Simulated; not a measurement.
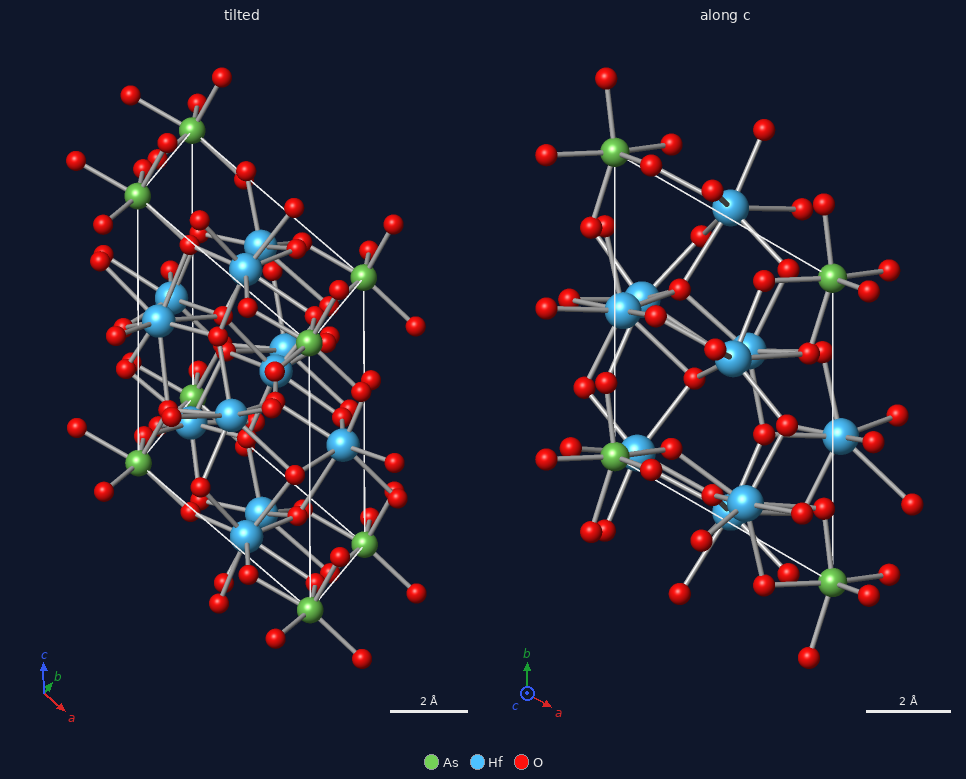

The crystal in a ball-and-stick representation, seen slightly off an axis and along the c axis. The box is the simulation cell; atoms on or close to its faces, edges and corners are drawn wherever they repeat. Some neighbours outside the box are added. Cell: a = 6.691 Å, b = 7.264 Å, c = 7.264 Å, α = 90.91°, β = 116.23°, γ = 116.23°.

Characterise what is shown.

- The material is Hf$_{7}$AsO$_{16}$.
- Space group: P1, with no symmetry beyond the lattice.
- One cell contains 7 Hf, 1 As, 16 O, 24 atoms in all.

The structure comes from a structure listed in the Materials Project, repeated into a supercell with a point defect put in. The atoms were relaxed in a fixed cell with DFT PBEsol, scalar-relativistic, plane waves, PAW.

Timing: the PBEsol relaxation behind this (24 atoms in its input) needed 69 s (wall time) on 8 threads of Arm Neoverse N1, with a peak memory of 1.3 GiB. The host was shared with other jobs. The program was a development build.
